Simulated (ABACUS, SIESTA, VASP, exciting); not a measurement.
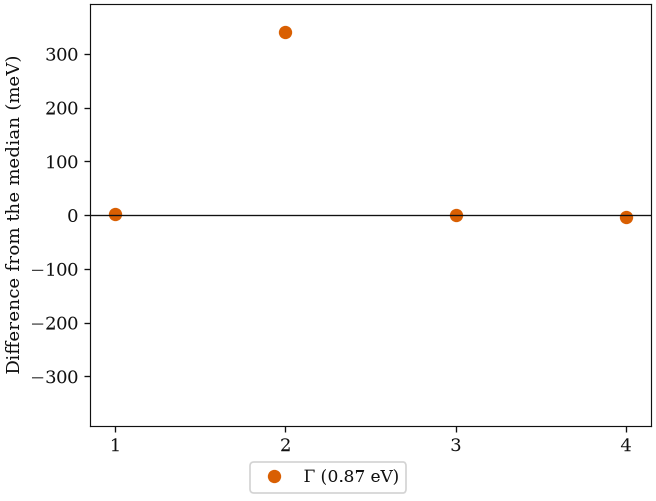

Lowest conduction level at Γ, counted from the valence-band top at Γ, for zincblende CdTe, space group F-43m (No. 216), 2 atoms in the primitive cell; cubic a = 6.410 Å. Four programs ran PBE (no spin polarisation, no spin-orbit coupling) on the same cell and 7×7×7 k mesh. The plot shows each result less the median of the plane-wave and all-electron runs, which the legend gives.

The programs are ABACUS, SIESTA, VASP and exciting. Which number lies farthest out, and which program is it likely to be?

Number 2, off by +341 meV at Γ; it is SIESTA (local basis). The numbers: 1 VASP; 2 SIESTA; 3 ABACUS; 4 exciting.

The plane-wave and all-electron programs (exciting, VASP and ABACUS) agree within 6 meV at this point; their potentials differ as well, also in the shells treated as valence. SIESTA departs by +341 meV (at Γ).

```csv
program,kind,valence electrons,Γ (eV)
VASP,plane waves,18,0.873
SIESTA,local basis,36,1.212
ABACUS,plane waves,36,0.872
exciting,all-electron,–,0.868
```

Settings. VASP PAW PBE potentials, release 64 (Te, Cd), 520 eV cutoff, Fermi-Dirac smearing of 0.05 eV (VASP). PseudoDojo 0.4 standard (PBE files), DZP (energy shift 0.002 Ry) basis, Fermi-Dirac smearing of 0.05 eV (SIESTA). PseudoDojo NC SR 0.4.1 PBE standard, 1401 eV cutoff, Fermi-Dirac smearing of 0.05 eV (ABACUS 3.10.1). all-electron LAPW+lo, shipped species files, valence relativity iora*, Fermi-Dirac smearing of 0.05 eV (exciting).

Spin-orbit coupling is left out, which matters for Te. LDA, GGA and most meta-GGA functionals understate gaps. SIESTA: the basis of atomic orbitals isn't converged, which shifts gaps and empty levels.

Wall times with 2 atoms in the input: PBE single point in SIESTA, 30 s on one thread. The hosts were shared, so the times are rough.
